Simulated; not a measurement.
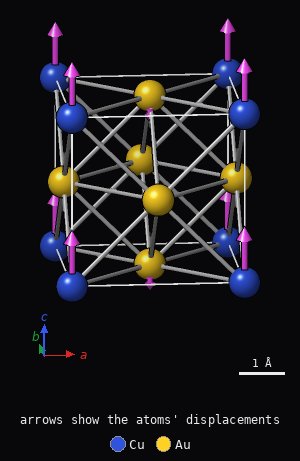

One vibrational mode of a crystal of CuAu3 at the zone centre. The pink arrows give the relative displacements of the atoms. A ball-and-stick model of the cell of the calculation, seen from a free direction.

Method: DFT LDA, scalar-relativistic, plane waves, PAW. Set-up: plane-wave cutoff 420 eV; k-point mesh 10 × 10 × 10; occupations fermi dirac; smearing width 0.15 eV; no spin polarisation.

The frequencies depend somewhat on the k-mesh and the smearing.

**What mode is this, and where does it lie in the spectrum?**

This is the T₁u mode (triply degenerate; one member of the set is drawn) at 3.48 THz, optical level 2 of 3, counted from below, infrared-active by symmetry. All motion is along c; the kinetic energy is shared as Cu 76 %, Au 24 %. In this calculation the crystal has no gap, so free carriers would screen its infrared response.

A run of the LDA phonon calculation behind this took 4.4 min of wall time on one thread of Arm Neoverse V2, with a peak memory of 1.8 GiB. The host was shared, so the time is rough. The program was a development build.
